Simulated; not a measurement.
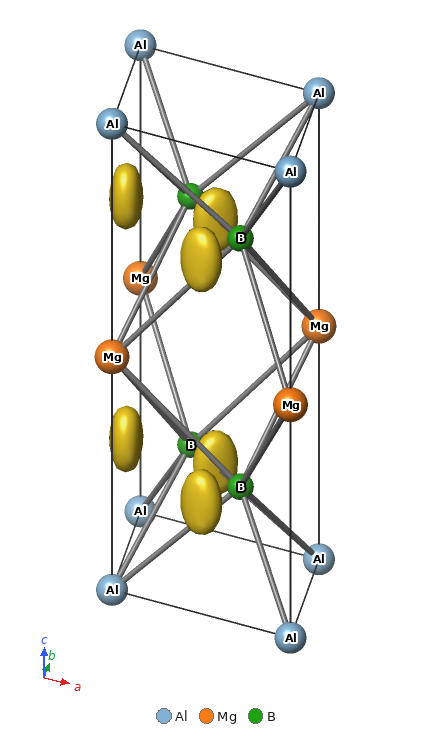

*MgAlB4. Isosurface of the electron localisation function at 0.85 (yellow), seen at an oblique angle. Core shells and regions of very low density are left out. Sticks mark near contacts.*

Space group P6/mmm; a structure from a database of computed crystals, not necessarily the ambient phase; computed pressure about −7 GPa in this cell.

The calculation used Kohn-Sham DFT of a periodic cell, PBE, built-in PAW.

Core electrons are frozen (PAW), and the valence fields are smoothed inside the atomic spheres.

### Where are the electrons localised?

The surface consists of six regions between bonded B–B atoms, counted in one cell of 6 atoms. Regions shared between cells count once.

Values along the shortest contacts:
B–B (1.78 Å): the ELF peaks at about 0.90 between the atoms. Al–B (2.40 Å): the ELF peaks at about 0.65 in the valence shell of B, 0.9 Å from its nucleus, and is about 0.60 at the midpoint.

### Does the calculation make it a metal, or give it a gap?

It has no gap at the Fermi level in this calculation.

The PBE single point behind this (6 atoms in its input) took 2 s of wall time on 2 threads of Arm Neoverse V1, with a peak memory of 0.34 GiB. Command: `dft run input.yaml --threads 2 --pin off --max-ram 5120MiB --backend cpu --events-out ev --progress --plain --runs-dir out`. The host was shared, so the time is rough. The program was a development build.
